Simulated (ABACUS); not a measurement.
## Run report: Ir, geometry relaxation (part 3 of 3)

The same run, continued: Ir (Fm-3m, 1 atom in the cell); Kohn-Sham DFT of a periodic cell, BP86, unnamed-code NC PBE, no spin polarisation (ABACUS 3.10.1); cutoff 925.19 eV, 10×10×10 k-mesh, fermi-dirac of 0.05 eV. The structure derives from an entry of the Crystallography Open Database.

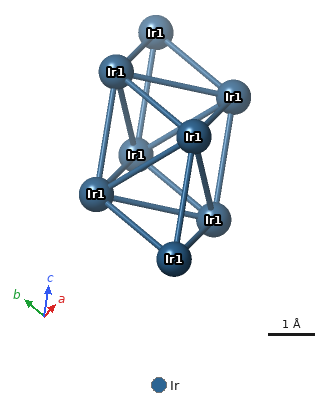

*The geometry at step 3 of the log (ball-and-stick view of the cell of the calculation, seen at an oblique angle; atoms are numbered from 1 in the order of the input).*

### What the program printed, continued
```
----------------------------------------------------------

[... 2 further cycles ...]
 PW ALGORITHM --------------- ION=   4  ELEC=   4--------------------------------

 Density error is 0.000000009170
                          Error Threshold = 0.000000001671
----------------------------------------------------------
     Energy           Rydberg                 eV
----------------------------------------------------------
 E_KohnSham     -264.4366300017      -3597.8449279409
 E_KS(sigma->0) -264.4362896411      -3597.8402970976
 E_Harris       -264.4367913382      -3597.8471230360
 E_band         -7.1811051511        -97.7039479918
 E_one_elec     -35.0841595343       -477.3444792079
 E_Hartree      30.0374992121        408.6811429545
 E_xc           -78.8930819747       -1073.3954476370
 E_Ewald        -180.4962069836      -2455.7768823639
 E_entropy(-TS) -0.0006807212        -0.0092616865
 E_descf        0.0000000000         0.0000000000
 E_exx          0.0000000000         0.0000000000
 E_Fermi        1.8230760374         24.8042219954
----------------------------------------------------------

 charge density convergence is achieved
 final etot is -3597.84492794091 eV
 EFERMI = 24.80422199538 eV

 STATE ENERGY(eV) AND OCCUPATIONS    NSPIN == 1
[... levels at 12 further k points ...]

------------------------------------------------------------------------------------------
 TOTAL-FORCE (eV/Angstrom)
------------------------------------------------------------------------------------------
                       Ir1         0.0000000000         0.0000000000         0.0000000000
------------------------------------------------------------------------------------------

----------------------------------------------------------------
 TOTAL-STRESS (KBAR)
----------------------------------------------------------------
        -9.5973933013        -0.0000000000         0.0000000000
        -0.0000000000        -9.5973933013         0.0000000000
        -0.0000000000         0.0000000000        -9.5973933013
----------------------------------------------------------------
 TOTAL-PRESSURE: -9.597393 KBAR

 Largest gradient in force is 0.000000 eV/A.
 Threshold is 0.005000 eV/A.

 Largest gradient in stress is 9.597393 kbar.
 Threshold is 1.000000 kbar.

 Relaxation is not converged yet!
DIRECT COORDINATES
    atom                   x                   y                   z     mag                  vx                  vy                  vz
taud_Ir1            0.0000000000        0.0000000000        0.0000000000  0.0000        0.0000000000        0.0000000000        0.0000000000

                          Volume (Bohr^3) = 97.807975
                             Volume (A^3) = 14.493629

 Lattice vectors: (Cartesian coordinate: in unit of a_0)
            +0.000000           +1.935156           +1.935156
            +1.935156           -0.000000           +1.935156
            +1.935156           +1.935156           -0.000000
 Reciprocal vectors: (Cartesian coordinate: in unit of 2 pi/a_0)
            -0.258377           +0.258377           +0.258377
            +0.258377           -0.258377           +0.258377
            +0.258377           +0.258377           -0.258377

 -------------------------------------------
 STEP OF RELAXATION : 5
 -------------------------------------------

[... set-up of the moved cell ...]

 PW ALGORITHM --------------- ION=   5  ELEC=   1--------------------------------
 Notice: Threshold on eigenvalues was too large.
 hsover_error=0.170000 > DRHO=0.000002
 Origin diag ethr = 0.010000
 New diag ethr = 0.000000

 Density error is 0.000000232154
                          Error Threshold = 0.000000009924
----------------------------------------------------------
     Energy           Rydberg                 eV
----------------------------------------------------------
 E_KohnSham     -264.4365586421      -3597.8439570443
 E_Harris       -264.4341748686      -3597.8115241408
 E_Fermi        1.8490368720         25.1574372708
----------------------------------------------------------

 PW ALGORITHM --------------- ION=   5  ELEC=   2--------------------------------

 Density error is 0.000000025597
                          Error Threshold = 0.000000001366
----------------------------------------------------------
     Energy           Rydberg                 eV
----------------------------------------------------------
 E_KohnSham     -264.4365586830      -3597.8439576001
 E_Harris       -264.4376094164      -3597.8582535619
 E_Fermi        1.8491312210         25.1587209551
----------------------------------------------------------

 PW ALGORITHM --------------- ION=   5  ELEC=   3--------------------------------

 Density error is 0.000000002182
                          Error Threshold = 0.000000000151
----------------------------------------------------------
     Energy           Rydberg                 eV
----------------------------------------------------------
 E_KohnSham     -264.4365586880      -3597.8439576677
 E_KS(sigma->0) -264.4362232738      -3597.8393941244
 E_Harris       -264.4363296565      -3597.8408415342
 E_band         -6.8021498276        -92.5479963056
 E_one_elec     -34.1110821833       -464.1050826391
 E_Hartree      29.7507785877        404.7801087291
 E_xc           -78.9084709095       -1073.6048248363
 E_Ewald        -181.1671133546      -2464.9050318348
 E_entropy(-TS) -0.0006708282        -0.0091270866
 E_descf        0.0000000000         0.0000000000
 E_exx          0.0000000000         0.0000000000
 E_Fermi        1.8490942537         25.1582179892
----------------------------------------------------------

 charge density convergence is achieved
 final etot is -3597.84395766766 eV
 EFERMI = 25.15821798917 eV

 STATE ENERGY(eV) AND OCCUPATIONS    NSPIN == 1
[... levels at 12 further k points ...]

------------------------------------------------------------------------------------------
 TOTAL-FORCE (eV/Angstrom)
------------------------------------------------------------------------------------------
                       Ir1         0.0000000000         0.0000000000         0.0000000000
------------------------------------------------------------------------------------------

----------------------------------------------------------------
 TOTAL-STRESS (KBAR)
----------------------------------------------------------------
        29.0942592419        -0.0000000000         0.0000000000
        -0.0000000000        29.0942592419         0.0000000000
        -0.0000000000         0.0000000000        29.0942592419
----------------------------------------------------------------
 TOTAL-PRESSURE: 29.094259 KBAR

 Largest gradient in force is 0.000000 eV/A.
 Threshold is 0.005000 eV/A.

 Largest gradient in stress is 29.094259 kbar.
 Threshold is 1.000000 kbar.

 Relaxation is not converged yet!
DIRECT COORDINATES
    atom                   x                   y                   z     mag                  vx                  vy                  vz
taud_Ir1            0.0000000000        0.0000000000        0.0000000000  0.0000        0.0000000000        0.0000000000        0.0000000000

                          Volume (Bohr^3) = 98.626822
                             Volume (A^3) = 14.614970

 Lattice vectors: (Cartesian coordinate: in unit of a_0)
            +0.000000           +1.940541           +1.940541
            +1.940541           -0.000000           +1.940541
            +1.940541           +1.940541           -0.000000
 Reciprocal vectors: (Cartesian coordinate: in unit of 2 pi/a_0)
            -0.257660           +0.257660           +0.257660
            +0.257660           -0.257660           +0.257660
            +0.257660           +0.257660           -0.257660

 -------------------------------------------
 STEP OF RELAXATION : 6
 -------------------------------------------

[... set-up of the moved cell ...]

 PW ALGORITHM --------------- ION=   6  ELEC=   1--------------------------------
 Notice: Threshold on eigenvalues was too large.
 hsover_error=0.170000 > DRHO=0.000002
 Origin diag ethr = 0.010000
 New diag ethr = 0.000000

 Density error is 0.000000794876
                          Error Threshold = 0.000000012533
----------------------------------------------------------
     Energy           Rydberg                 eV
----------------------------------------------------------
 E_KohnSham     -264.4366392051      -3597.8450531596
 E_Harris       -264.4413561822      -3597.9092309258
 E_Fermi        1.8297001772         24.8943480418
----------------------------------------------------------

 PW ALGORITHM --------------- ION=   6  ELEC=   2--------------------------------

 Density error is 0.000000091909
                          Error Threshold = 0.000000004676
----------------------------------------------------------
     Energy           Rydberg                 eV
----------------------------------------------------------
 E_KohnSham     -264.4366393524      -3597.8450551636
 E_Harris       -264.4345474497      -3597.8165933679
 E_Fermi        1.8295143171         24.8918192847
----------------------------------------------------------

 PW ALGORITHM --------------- ION=   6  ELEC=   3--------------------------------

 Density error is 0.000000007078
                          Error Threshold = 0.000000000541
----------------------------------------------------------
     Energy           Rydberg                 eV
----------------------------------------------------------
 E_KohnSham     -264.4366393717      -3597.8450554262
 E_KS(sigma->0) -264.4363002942      -3597.8404420397
 E_Harris       -264.4370251117      -3597.8503036877
 E_band         -7.0861588397        -96.4121371532
 E_one_elec     -34.8399005322       -474.0211649916
 E_Hartree      29.9651199691        407.6963728331
 E_xc           -78.8968397249       -1073.4465744509
 E_Ewald        -180.6643409286      -2458.0644620438
 E_entropy(-TS) -0.0006781551        -0.0092267729
 E_descf        0.0000000000         0.0000000000
 E_exx          0.0000000000         0.0000000000
 E_Fermi        1.8295855941         24.8927890580
----------------------------------------------------------

 charge density convergence is achieved
 final etot is -3597.84505542615 eV
 EFERMI = 24.89278905795 eV

 STATE ENERGY(eV) AND OCCUPATIONS    NSPIN == 1
 1/12 kpoint (Cartesian) = 0.00000 0.00000 0.00000 (893 pws)
       1     -67.963852       0.002000
       2     -24.408791       0.002000
       3     -24.408791       0.002000
       4     -24.408791       0.002000
       5      14.115719       0.002000
       6      21.121557       0.002000
       7      21.121557       0.002000
       8      21.121557       0.002000
       9      23.682237       0.002000
      10      23.682237       0.002000
      11      38.631277       0.000000
      12      43.922523       0.000000
      13      43.922523       0.000000

 2/12 kpoint (Cartesian) = 0.02577 0.02577 0.02577 (914 pws)
       1     -67.958462       0.016000
       2     -24.478547       0.016000
       3     -24.418477       0.016000
       4     -24.418477       0.016000
       5      14.541055       0.016000
       6      20.914529       0.016000
       7      21.293814       0.016000
       8      21.293814       0.016000
       9      23.581429       0.016000
      10      23.581429       0.016000
      11      39.337930       0.000000
      12      42.274234       0.000000
      13      44.624737       0.000000

 3/12 kpoint (Cartesian) = 0.05153 0.05153 0.05153 (914 pws)
       1     -67.944317       0.016000
       2     -24.658695       0.016000
       3     -24.443716       0.016000
       4     -24.443716       0.016000
       5      15.649027       0.016000
       6      20.597275       0.016000
       7      21.558168       0.016000
       8      21.558168       0.016000
       9      23.599096       0.016000
      10      23.599096       0.016000
      11      39.600075       0.000000
      12      40.861884       0.000000
      13      46.544528       0.000000

 4/12 kpoint (Cartesian) = 0.07730 0.07730 0.07730 (905 pws)
       1     -67.926793       0.016000
       2     -24.876695       0.016000
       3     -24.474740       0.016000
       4     -24.474740       0.016000
       5      16.745305       0.016000
       6      21.046818       0.016000
       7      21.435423       0.016000
       8      21.435423       0.016000
       9      24.280241       0.016000
      10      24.280241       0.016000
      11      36.859252       0.000000
      12      40.430802       0.000000
      13      47.489218       0.000000

 5/12 kpoint (Cartesian) = 0.10306 0.10306 0.10306 (899 pws)
       1     -67.912583       0.016000
       2     -25.049483       0.016000
       3     -24.499705       0.016000
       4     -24.499705       0.016000
       5      17.077320       0.016000
       6      21.153535       0.016000
       7      21.153535       0.016000
       8      22.864761       0.016000
       9      25.229821       0.000019
      10      25.229821       0.000019
      11      33.661456       0.000000
      12      38.856060       0.000000
      13      44.799283       0.000000

 6/12 kpoint (Cartesian) = 0.12883 0.12883 0.12883 (886 pws)
       1     -67.907147       0.008000
       2     -25.114669       0.008000
       3     -24.509206       0.008000
       4     -24.509206       0.008000
       5      17.082675       0.008000
       6      21.031774       0.008000
       7      21.031774       0.008000
       8      24.264960       0.008000
       9      25.675180       0.000000
      10      25.675180       0.000000
      11      31.769338       0.000000
      12      38.302404       0.000000
      13      43.731256       0.000000

[... levels at 6 further k points ...]

------------------------------------------------------------------------------------------
 TOTAL-FORCE (eV/Angstrom)
------------------------------------------------------------------------------------------
                       Ir1         0.0000000000         0.0000000000         0.0000000000
------------------------------------------------------------------------------------------

----------------------------------------------------------------
 TOTAL-STRESS (KBAR)
----------------------------------------------------------------
        -0.7161310830        -0.0000000000        -0.0000000000
        -0.0000000000        -0.7161310830         0.0000000000
        -0.0000000000         0.0000000000        -0.7161310830
----------------------------------------------------------------
 TOTAL-PRESSURE: -0.716131 KBAR

 Largest gradient in force is 0.000000 eV/A.
 Threshold is 0.005000 eV/A.

 Largest gradient in stress is 0.716131 kbar.
 Threshold is 1.000000 kbar.

 Relaxation is converged!

 --------------------------------------------
 !FINAL_ETOT_IS -3597.8450554261539764 eV
 --------------------------------------------
```

### Trajectory as extended XYZ (Å, eV, eV/Å), 6 frames, from step=0 to step=5
```
1
Lattice="0.0000 1.9156 1.9156 1.9156 0.0000 1.9156 1.9156 1.9156 0.0000" Properties=species:S:1:pos:R:3:forces:R:3 step=0 energy=-3597.82062 pressure_GPa=14.59
Ir    0.0000    0.0000    0.0000    0.0000   0.0000   0.0000
1
Lattice="0.0000 2.0382 2.0382 2.0382 -0.0000 2.0382 2.0382 2.0382 0.0000" Properties=species:S:1:pos:R:3:forces:R:3 step=1 energy=-3597.55409 pressure_GPa=-34.66
Ir    0.0000    0.0000    0.0000    0.0000   0.0000   0.0000
1
Lattice="0.0000 1.9423 1.9423 1.9423 -0.0000 1.9423 1.9423 1.9423 -0.0000" Properties=species:S:1:pos:R:3:forces:R:3 step=2 energy=-3597.84493 pressure_GPa=-0.97
Ir    0.0000    0.0000    0.0000    0.0000   0.0000   0.0000
1
Lattice="0.0000 1.9423 1.9423 1.9423 -0.0000 1.9423 1.9423 1.9423 -0.0000" Properties=species:S:1:pos:R:3:forces:R:3 step=3 energy=-3597.84493 pressure_GPa=-0.96
Ir    0.0000    0.0000    0.0000    0.0000   0.0000   0.0000
1
Lattice="0.0000 1.9352 1.9352 1.9352 -0.0000 1.9352 1.9352 1.9352 -0.0000" Properties=species:S:1:pos:R:3:forces:R:3 step=4 energy=-3597.84396 pressure_GPa=2.91
Ir    0.0000    0.0000    0.0000    0.0000   0.0000   0.0000
1
Lattice="0.0000 1.9405 1.9405 1.9405 -0.0000 1.9405 1.9405 1.9405 -0.0000" Properties=species:S:1:pos:R:3:forces:R:3 step=5 energy=-3597.84506 pressure_GPa=-0.07
Ir    0.0000    0.0000    0.0000    0.0000   0.0000   0.0000
```

The run was set up as follows.

### Input file
```
INPUT_PARAMETERS
suffix              Ir
calculation         cell-relax
basis_type          pw
pseudo_dir          ./
symmetry            1
dft_functional      GGA_X_B88+GGA_C_P86
ecutwfc             68
pseudo_rcut         10
nspin               1
nbands              13
ks_solver           dav
smearing_method     fd
smearing_sigma      0.00367493
scf_thr             1e-08
scf_nmax            100
mixing_type         broyden
mixing_beta         0.7
cal_force           1
cal_stress          1
relax_nmax          60
force_thr_ev        0.005
relax_method        cg
out_stru            1
stress_thr          1
kpar                4
```

### File STRU
```
ATOMIC_SPECIES
Ir 192.2170 Ir.upf

LATTICE_CONSTANT
1.8897261246

LATTICE_VECTORS
0.0000000000 1.9156000000 1.9156000000
1.9156000000 0.0000000000 1.9156000000
1.9156000000 1.9156000000 0.0000000000

ATOMIC_POSITIONS
Direct

Ir
0.0
1
0.0000000000 0.0000000000 0.0000000000 1 1 1
```

### File KPT
```
K_POINTS
0
Gamma
10 10 10 0 0 0
```

Command:
```bash
OMP_NUM_THREADS=1 mpirun -np 4 abacus > log
```

### Results in brief

```csv
quantity,value
outcome,converged
space group (tolerance 0.01 Å),Fm-3m (225)
electrons treated,17
free energy,−3597.8451 eV
Fermi energy,24.893 eV
gap on the k-point mesh,none (metallic)
pressure,−0.07 GPa
final volume,14.61 Å³
largest force (length of the vector) at the end,under 0.001 eV/Å
final cell,"a = 2.744 Å, b = 2.744 Å, c = 2.744 Å, α = 60.00°, β = 60.00°, γ = 60.00°"
hardware,"4 threads of Intel Xeon @ 2.50GHz (Skylake/Cascade Lake), 16 GiB of memory available, shared host"
```

### Notes

Spin–orbit coupling is left out, which matters for Ir.
